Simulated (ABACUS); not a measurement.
# Pb: 7 runs along one coordinate

System: Pb (C2/m, 2 atoms in the cell).
Method: Kohn-Sham DFT of a periodic cell, PBEsol, PseudoDojo NC SR 0.4.1 PBEsol standard, no spin polarisation (ABACUS 3.10.1).

The 7 runs differ only in the geometry, by an even scaling of the cell at fixed fractional positions. The structure derives from a Materials Project entry.

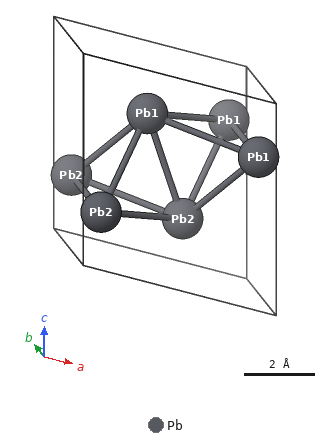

Figure 1. The structure of run 4 (ball-and-stick view of the cell 2 times as large as that of the calculation, set on its symmetry axes, seen slightly off an axis; atoms are numbered from 1 in the order of the input). An atom can appear more than once, as a periodic image.

### Input of run 4
```
INPUT_PARAMETERS
suffix              Pb
calculation         scf
basis_type          pw
pseudo_dir          ./
symmetry            1
dft_functional      pbesol
ecutwfc             63
pseudo_rcut         7
nspin               1
nbands              18
ks_solver           dav
smearing_method     fd
smearing_sigma      0.00367493
scf_thr             1e-08
scf_nmax            100
mixing_type         broyden
mixing_beta         0.7
cal_force           1
cal_stress          1
kpar                4
```

### File STRU of run 4
```
ATOMIC_SPECIES
Pb 207.2000 Pb.upf

LATTICE_CONSTANT
1.8897261246

LATTICE_VECTORS
3.0386068135 -1.7503199600 0.0000000000
3.0386068135 1.7503199600 0.0000000000
-2.1154626375 0.0000000000 6.0952248674

ATOMIC_POSITIONS
Direct

Pb
0.0
2
0.9085084100 0.9085084100 0.7262922000 1 1 1
0.0914915900 0.0914915900 0.2737078000 1 1 1
```

### File KPT of run 4
```
K_POINTS
0
Gamma
9 9 5 0 0 0
```

Command:
```bash
OMP_NUM_THREADS=1 mpirun -np 4 abacus > log
```

Run 2 differs from it as follows:
```diff
-3.0386068135 -1.7503199600 0.0000000000
-3.0386068135 1.7503199600 0.0000000000
--2.1154626375 0.0000000000 6.0952248674
+2.9975395250 -1.7266640877 0.0000000000
+2.9975395250 1.7266640877 0.0000000000
+-2.0868717998 0.0000000000 6.0128468655
```

### Results, with one run withheld

| run | volume per atom (Å³) | free energy per atom, from the lowest run given (meV) | pressure (GPa) |
| --- | --- | --- | --- |
| 1 | 30.473 | 0.00 | 0.94 |
| 2 | 31.121 | ? | ? |
| 3 | 31.769 | 0.41 | −0.96 |
| 4 | 32.418 | 5.93 | −1.75 |
| 5 | 33.066 | 14.46 | −2.44 |
| 6 | 33.714 | 25.65 | −3.06 |
| 7 | 34.363 | 39.18 | −3.60 |

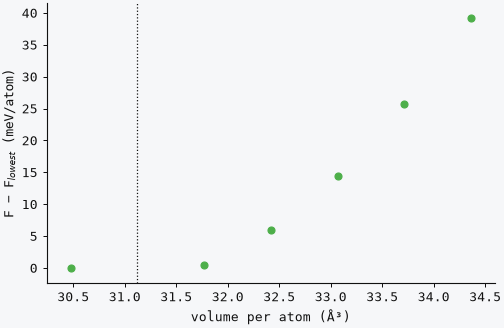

Figure 2. Free energy per atom of the runs given; the dotted line marks run 2.

Estimate the energy of run 2 from the others.

A cubic polynomial in V^(−2/3) (the Birch–Murnaghan form), fitted to the 6 runs given, misses them by at most 0.01 meV per atom. With x = V^(−2/3) − 0.09801 Å⁻², it reads F = 7.9315 − 6061.3 x + 9.3646e+05 x² + 4.4835e+06 x³ (meV per atom). At run 2 it gives −1.72 meV per atom, and the run itself gives −1.71. The slope of the fit gives a pressure −dF/dV of −0.07 GPa there, and the run prints −0.07 GPa. The fit has its minimum at 31.074 Å³ per atom, where V d²F/dV² gives 45.9 GPa. Cell shape and fractional positions are held, so this is the stiffness under even scaling; the relaxed bulk modulus wasn't computed.

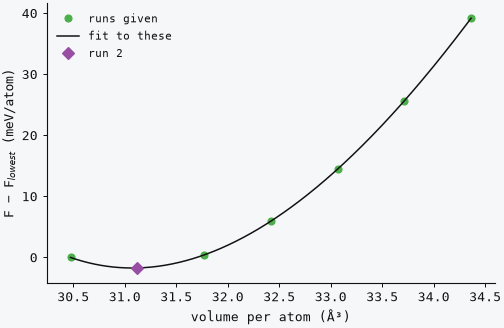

Figure 3. The fit and the withheld run.

### Some lines of the output (run 2)
```
[...]
                          Volume (Bohr^3) = 420.029
                             Volume (A^3) = 62.2418
 E_Fermi        0.7964610702         10.8364087906
 E_Fermi        0.7921695734         10.7780199798
 E_Fermi        0.7916976552         10.7715992035
 E_Fermi        0.7914828889         10.7686771582
 E_Fermi        0.7914273996         10.7679221884
 E_KS(sigma->0) -281.0686522165      -3824.1351993249
 E_Fermi        0.7914356359         10.7680342483
 final etot is -3824.1390133 eV
 EFERMI = 10.768034248 eV
 TOTAL-PRESSURE: -0.675968 KBAR
 !FINAL_ETOT_IS -3824.1390133431618779 eV
```

Notes: Spin–orbit coupling is left out, which matters for Pb.

Cost: 7 timed runs behind this (PBEsol equation of state; inputs of 2 atoms) took 41 to 61 s of wall time each (median 47 s), on 4 MPI ranks of Intel Xeon Platinum 8259CL (Skylake/Cascade Lake). The hosts were shared with other jobs.
